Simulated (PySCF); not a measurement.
# A series of single points on Sb

System: Sb (R-3m, 2 atoms in the cell).
Method: Kohn-Sham DFT of a periodic cell in Gaussian orbitals, PBEsol, DZVP-MOLOPT-SR/GTH-PBE, no spin polarisation (PySCF 2.14.0).

The 7 runs differ only in the geometry, by an even scaling of the cell at fixed fractional positions. The structure derives from an entry of the Crystallography Open Database.

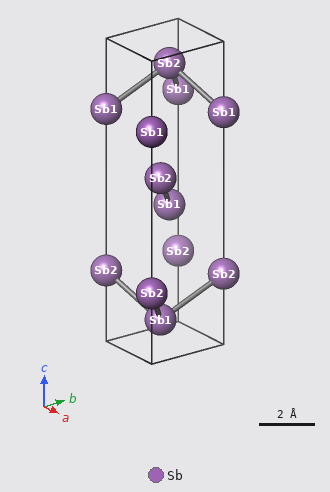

Figure 1. The structure of run 4 (ball-and-stick view of the cell 3 times as large as that of the calculation, set on its symmetry axes, seen slightly off an axis; atoms are numbered from 1 in the order of the input). An atom can appear more than once, as a periodic image.

## The input of run 4
```python
import json
import numpy as np
from pyscf.pbc import gto, scf, dft, df

cell = gto.Cell()
cell.basis = 'DZVP-MOLOPT-SR-GTH-q5'
cell.pseudo = 'GTH-PBE-q5'
cell.fromfile('Sb.cif')
cell.ke_cutoff = 50  # hartree
cell.exp_to_discard = 0.02
cell.precision = 1e-08
cell.space_group_symmetry = True
cell.symmorphic = False
cell.max_memory = 5880  # MB
cell.verbose = 4
cell.build()

res = {}
kpts = cell.make_kpts([6, 6, 6], space_group_symmetry=True, time_reversal_symmetry=True)
cell.space_group_symmetry = False  # the mesh holds the operations; no search on the supercells of the integral code
mf = dft.KRKS(cell, kpts, xc='pbesol')
mf = mf.multigrid_numint()
mf = mf.smearing(sigma=0.00183747, method='fermi')  # hartree
mf.conv_tol = 1e-07
mf.max_cycle = 60

mf.kernel()
res.update(converged=bool(mf.converged), e_tot=mf.e_tot, nelec=cell.nelectron, nao=cell.nao, mesh=list(map(int, cell.mesh)), a=cell.lattice_vectors().tolist(), coords=cell.atom_coords().tolist(),
           mo_energy=[np.real(x).tolist() for x in mf.mo_energy], mo_occ=[np.real(x).tolist() for x in mf.mo_occ])
res.update(e_free=mf.e_free, e_zero=mf.e_zero)
res.update(kpts=kpts.kpts_scaled_ibz.tolist(), weights=kpts.weights_ibz.tolist())
res['parts'] = {k: float(np.real(v)) for k, v in mf.scf_summary.items() if np.isscalar(v)}
json.dump(res, open('results.json', 'w'))
if not mf.converged:
    raise SystemExit('SCF not converged')

print('levels (eV)')
for i, kp in enumerate(res['kpts'][:40]):
    print('k %7.4f %7.4f %7.4f  ' % tuple(kp), ' '.join('%.3f' % (x * 27.211386) for x in res['mo_energy'][i][:10]))

mf = mf.to_khf()  # unfold to the whole mesh
kpts = mf.kpts
# Mulliken populations
dm, s = np.asarray(mf.make_rdm1()), np.asarray(mf.get_ovlp())
sites = cell.aoslice_by_atom()[:, 2:]
tot = np.einsum('kij,kji->i', dm, s).real / len(kpts)
res['mulliken'] = [cell.atom_charge(i) - tot[a0:a1].sum() for i, (a0, a1) in enumerate(sites)]
print('Mulliken charges', np.round(res['mulliken'], 5))
res['done'] = True
json.dump(res, open('results.json', 'w'))
```

## File Sb.cif of run 4
```
data_Sb
_cell_length_a 4.50666183
_cell_length_b 4.50666183
_cell_length_c 4.50666183
_cell_angle_alpha 57.11017317
_cell_angle_beta 57.11017317
_cell_angle_gamma 57.11017317
_space_group_name_H-M_alt 'P1'
_space_group_name_Hall 'P 1'
_space_group_IT_number 1
loop_
_space_group_symop_operation_xyz
'x,y,z'
loop_
_atom_site_label
_atom_site_type_symbol
_atom_site_symmetry_multiplicity
_atom_site_Wyckoff_symbol
_atom_site_fract_x
_atom_site_fract_y
_atom_site_fract_z
_atom_site_occupancy
Sb1 Sb 1 a 0.7665100000 0.7665100000 0.7665100000 1
Sb2 Sb 1 a 0.2334900000 0.2334900000 0.2334900000 1
```

Command:
```bash
OMP_NUM_THREADS=4 python -u run.py > log
```

Lattice vectors (Å) and fractional positions of run 4:
```
   2.154200    1.243728    3.758000
  -2.154200    1.243728    3.758000
   0.000000   -2.487456    3.758000
Sb  0.766510  0.766510  0.766510
Sb  0.233490  0.233490  0.233490
```

Run 6 has the same physical settings and fractional positions; its lattice vectors (Å) are:
```
   2.182548    1.260095    3.807453
  -2.182548    1.260095    3.807453
   0.000000   -2.520189    3.807453
```

## Results, with one run withheld

| run | volume per atom (Å³) | free energy per atom, from the lowest run given (meV) |
| --- | --- | --- |
| 1 | 28.393 | 61.26 |
| 2 | 28.998 | 37.94 |
| 3 | 29.602 | 20.60 |
| 4 | 30.206 | 8.63 |
| 5 | 30.810 | 1.50 |
| 6 | 31.414 | ? |
| 7 | 32.018 | 0.00 |

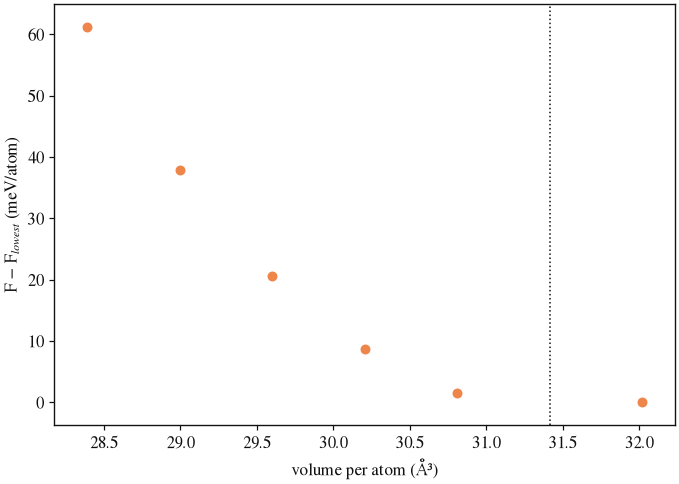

Figure 2. Free energy per atom of the runs given; the dotted line marks run 6.

Estimate the energy of run 6 from the others.

A cubic polynomial in V^(−2/3) (the Birch–Murnaghan form), fitted to the 6 runs given, misses them by under 0.01 meV per atom. With x = V^(−2/3) − 0.10365 Å⁻², it reads F = 12.754 + 8201.9 x + 1.2008e+06 x² + 1.0779e+06 x³ (meV per atom). At run 6 it gives −1.24 meV per atom, and the run itself gives −1.24. The fit has its minimum at 31.519 Å³ per atom, where V d²F/dV² gives 54 GPa. Cell shape and fractional positions are held, so this is the stiffness under even scaling; the relaxed bulk modulus wasn't computed.

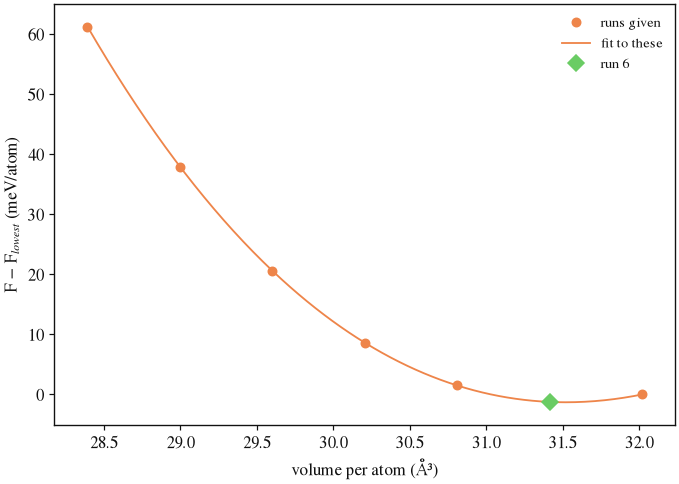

Figure 3. The fit and the withheld run.

## Output, shortened to warnings, some set-up lines, iterations and results (run 6)
```
k-points in IBZ                         weights
[...]
cycle= 1 E= -11.0410426770821  delta_E= -0.194  |g|= 0.219  |ddm|= 17.2
cycle= 2 E= -11.0425253790622  delta_E= -0.00148  |g|= 0.121  |ddm|= 3.51
cycle= 3 E= -11.0429585098894  delta_E= -0.000433  |g|= 0.0307  |ddm|= 0.912
cycle= 4 E= -11.0429898694959  delta_E= -3.14e-05  |g|= 0.000304  |ddm|= 0.196
cycle= 5 E= -11.0429898606963  delta_E= 8.8e-09  |g|= 9.49e-06  |ddm|= 0.00215
    sigma = 0.00183747  Optimized mu = 0.236876337438  entropy = 0.0499125773161
nelec by numeric integration = 10.000000000000036
    Total E(T) = -11.0429898603652  Free energy = -11.0430815732287  E0 = -11.043035716797
Extra cycle  E= -11.0429898603652  delta_E= 3.31e-10  |g|= 3.12e-06  |ddm|= 0.000118
converged SCF energy = -11.0429898603652
levels (eV)
k  0.0000  0.0000  0.0000   -5.894 1.554 4.533 4.791 4.791 8.568 9.177 9.177 12.378 12.378
k  0.5000 -0.0000  0.0000   -3.658 -2.966 4.595 4.705 6.170 6.208 6.593 6.938 15.822 15.901
k  0.5000  0.5000  0.0000   -3.667 -1.430 1.163 2.858 2.957 8.276 11.300 12.811 13.121 15.531
k  0.5000  0.5000  0.5000   -4.446 -2.340 5.193 5.193 5.942 6.598 6.598 7.501 14.888 16.059
k  0.6667 -0.0000 -0.0000   -4.766 -1.432 4.590 4.610 5.604 7.131 7.202 7.400 13.881 14.007
k  0.6667  0.3333  0.0000   -3.011 -2.852 1.552 3.742 3.933 8.571 8.888 11.782 12.624 14.230
k  0.6667  0.5000  0.0000   -3.761 -1.723 1.566 3.149 3.393 9.196 10.185 11.254 11.885 16.524
k  0.6667  0.5000  0.3333   -3.809 -2.097 1.916 2.614 6.073 6.878 10.693 10.850 13.420 14.087
k  0.6667  0.5000  0.5000   -4.314 -2.068 3.112 4.193 5.025 8.066 8.172 9.521 13.154 16.304
k  0.6667  0.6667  0.0000   -4.528 -0.792 2.409 3.301 3.461 8.657 10.383 10.670 12.423 14.882
k  0.6667  0.6667  0.3333   -3.686 -2.207 1.518 3.759 4.379 8.679 8.853 11.797 13.164 14.536
k  0.6667  0.6667  0.5000   -4.514 -1.799 2.866 4.807 5.726 7.206 7.545 9.997 13.826 14.539
k  0.6667  0.6667  0.6667   -5.019 -1.345 5.009 5.009 5.767 7.181 7.181 7.820 13.786 14.342
k  0.8333 -0.0000 -0.0000   -5.621 0.498 4.551 4.709 5.106 8.250 8.445 8.489 12.190 12.622
k  0.8333  0.1667  0.0000   -5.129 -0.539 3.409 5.289 5.452 6.994 7.241 9.743 12.250 13.451
k  0.8333  0.3333  0.0000   -4.105 -2.109 2.819 4.696 5.086 6.963 7.354 9.770 13.543 14.611
k  0.8333  0.3333  0.3333   -3.730 -1.817 1.666 3.223 3.410 8.839 10.028 11.585 12.437 16.706
k  0.8333  0.5000  0.0000   -3.784 -2.482 3.013 3.940 4.596 7.865 8.055 9.150 13.164 15.909
k  0.8333  0.5000  0.1667   -2.973 -2.896 1.809 2.684 5.299 6.986 10.753 10.838 13.168 13.265
k  0.8333  0.5000  0.3333   -3.390 -2.085 1.308 2.191 4.674 8.360 10.258 12.369 12.655 14.714
k  0.8333  0.5000  0.5000   -3.942 -1.546 1.484 3.275 3.595 9.015 10.153 11.880 12.558 16.788
k  0.8333  0.6667  0.0000   -4.907 -0.811 3.449 3.827 4.851 8.086 8.898 9.204 11.634 14.782
k  0.8333  0.6667  0.1667   -4.081 -1.749 2.364 3.137 4.793 7.655 9.568 10.236 12.409 15.447
k  0.8333  0.6667  0.3333   -3.351 -2.540 2.171 2.255 5.710 6.962 10.564 10.596 13.112 13.899
k  0.8333  0.6667  0.5000   -4.306 -1.518 2.303 3.050 5.264 7.762 9.872 10.413 12.346 15.394
[...]
```

Time and hardware: 7 timed runs behind this (inputs of 2 atoms) needed 96 s to 1.8 min of wall time each (median 1.7 min), on 4 threads of Intel Xeon at 2.5 GHz (Skylake/Cascade Lake). The hosts were shared with other jobs.
